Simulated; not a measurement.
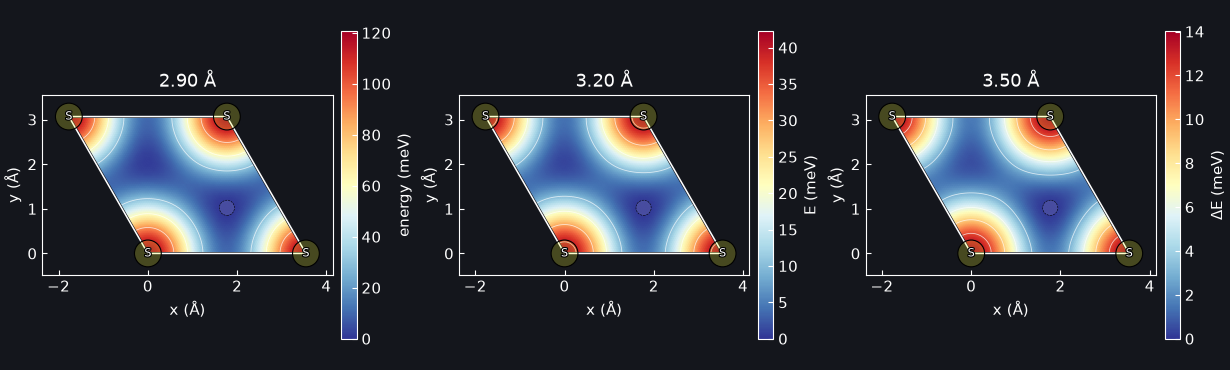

Three maps of one series, each from its own lowest grid point and on its own colour scale; the height changes from map to map. CO on a two-dimensional sheet of PtS₂ (1T type) (3 atoms of substrate and one adsorbate in a 1 × 1 cell). 
- CO (O end down) is moved over the surface cell at a fixed height above a rigid substrate; the origin of the map has the adsorbate above S3.
- Places are given modulo a cell vector. The map is drawn in real space over the plane of the surface.
- The scan uses a 6 × 6 grid.
- Energies are in meV, from the lowest grid point.
- With one adsorbate in each 1 × 1 cell, its nearest image is 3.5 Å away, so neighbouring adsorbates interact. At a fixed height the lowest place need not be the adsorption site.
- Level of theory: DFT PBE+D3(BJ), scalar-relativistic, plane waves, PAW. Settings: cutoff 420 eV, k-mesh 9×9×1, gaussian smearing 0.05 eV, no spin polarisation.

The picture shows a smooth colour map with a few white contour lines, labelled circles for the atoms of the top layer and small ones for the second layer, the outline of one cell of the plane. Between grid points the surface is interpolated.

The span runs from the lowest to the highest grid point; passes are read from the interpolated surfaces.

| height | lowest grid point | span (meV) | easiest pass (meV) |
| --- | --- | --- | --- |
| 2.90 Å | a threefold hollow over a second-layer Pt atom | 121 | 9.9 |
| 3.20 Å | a threefold hollow over a second-layer Pt atom | 42 | 4 |
| 3.50 Å | a threefold hollow over a second-layer Pt atom | 14 | 1.5 |

> One more map of the series was computed, for the height 3.40 Å. What do you expect for it?

A straight line of ln(span) against the height through the 3 maps has the slope −3.6 per Å (a decay length of 0.28 Å) and gives 20.2 meV at 3.40 Å. The computed span is 20.4 meV, above the fit by 1 %. The lowest grid point is a threefold hollow over a second-layer Pt atom, as for 2.90 Å, 3.20 Å and 3.50 Å. The easiest pass out of the lowest well is about 2.1 meV.

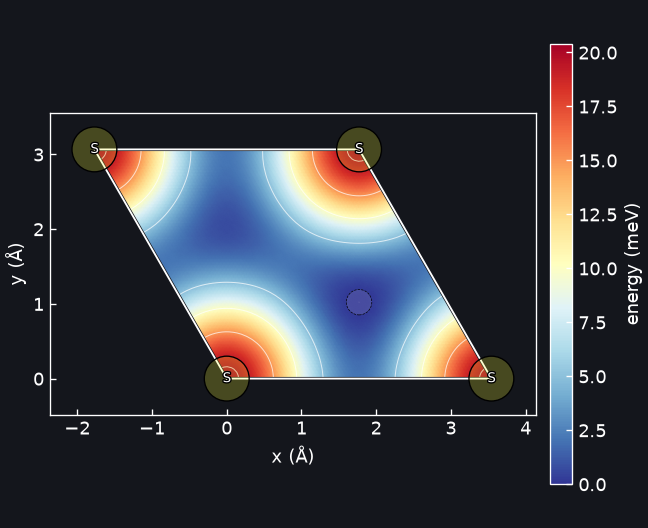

The map for 3.40 Å.

PAW datasets: the set soft_1.

Cost: 4 timed runs behind this (inputs of 5 atoms) needed 2.1 to 3 min of wall time each, on one thread of Arm Neoverse V2 or Intel Xeon 6975P-C (Granite Rapids). Launch command: `dft run input.yaml --threads 1 --pin off --max-ram 3072MiB --backend cpu --events-out ev --progress --plain --runs-dir out`. The hosts were shared, so the times are rough. The program was a development build.
